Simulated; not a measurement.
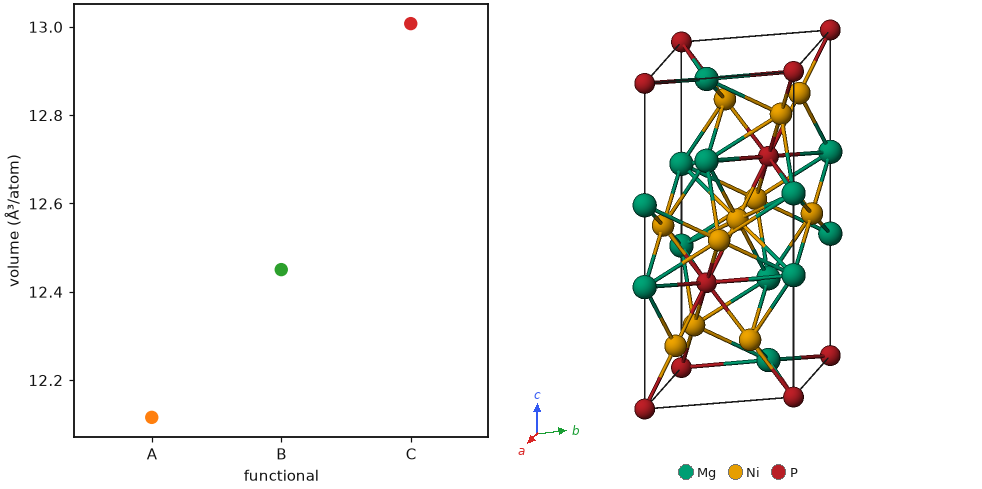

Plotted: volume by functional for Mg₂Ni₃P, space group R-3m (No. 166). The labels are replaced by letters. In alphabetical order the cases are: LDA; PBE; PBE+D3(BJ). The conventional cell is drawn beside the plot.

Cell as given: a = 4.580 Å, b = 4.580 Å, c = 4.580 Å, α = 65.11°, β = 65.11°, γ = 65.11°; 6 atoms.

Computed with an electronic-structure code: volume and cell lengths of one structure relaxed by several density functionals; plane waves with PAW datasets, Γ-centred k mesh. All runs: no spin polarisation.

- occupations: Gaussian
- smearing width: 0.1 eV

The space group named is that of the starting cell.

Which letter stands for which functional?

A: LDA (12.1 Å³/atom); B: PBE+D3(BJ) (12.5 Å³/atom); C: PBE (13.0 Å³/atom).

Limits of the calculation: no spin polarisation, a magnetic state may lie lower.

Time and hardware: 3 of the runs behind this (inputs of 6 atoms) took 1.8 to 2.4 min of wall time each, on one thread of Arm Neoverse V1. The hosts were shared with other jobs. The program was a development build.
